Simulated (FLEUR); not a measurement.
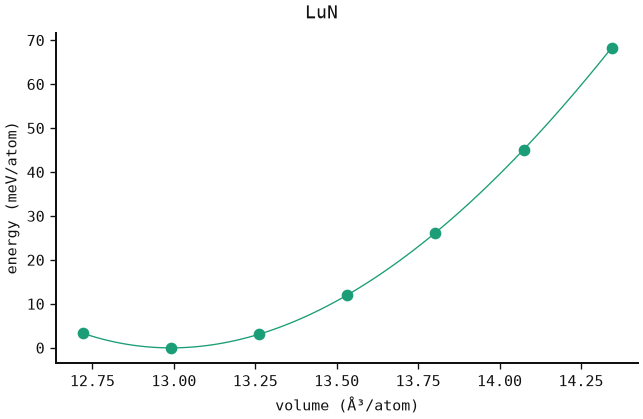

The picture above shows the energy against volume for LuN, space group Fm-3m (No. 225).

Starting cell:
```
Lu N
1.0
     0.00000    2.38300    2.38300
     2.38300    0.00000    2.38300
     2.38300    2.38300    0.00000
Lu N
1 1
Cartesian
  0.0000 0.0000 0.0000
  2.3830 2.3830 2.3830
```

How it was computed, with FLEUR MaX-R8.1 (later development tree): all-electron LAPW DFT, no spin polarisation; energies at scaled volumes of the given cell, shape and fractions fixed, counted from the fit's minimum, third-order Birch-Murnaghan fit. Level: PBEsol.

```tsv
setting	value
k mesh	10×10×10
occupations	Fermi–Dirac
smearing width	0.05 eV
potentials	all electron
program settings	basis FLAPW, kmax 4.65 1/bohr
```

This calculation gives: equilibrium volume 12.99 Å³/atom and bulk modulus 183 GPa.

Now the level changes from PBEsol to PBE. Predict the effect.

The equilibrium volume rises from 12.99 to 13.50 Å³/atom (+3.9 %) and the bulk modulus falls from 183 to 170 GPa (−7.1 %).

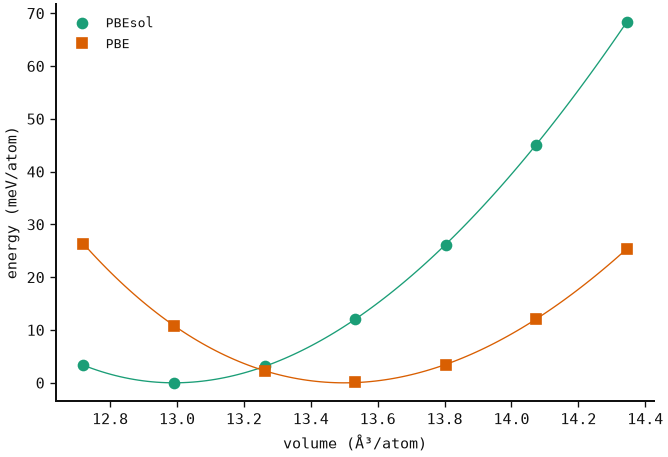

The two results together.

V0 and the bulk modulus come from third-order Birch–Murnaghan fits.
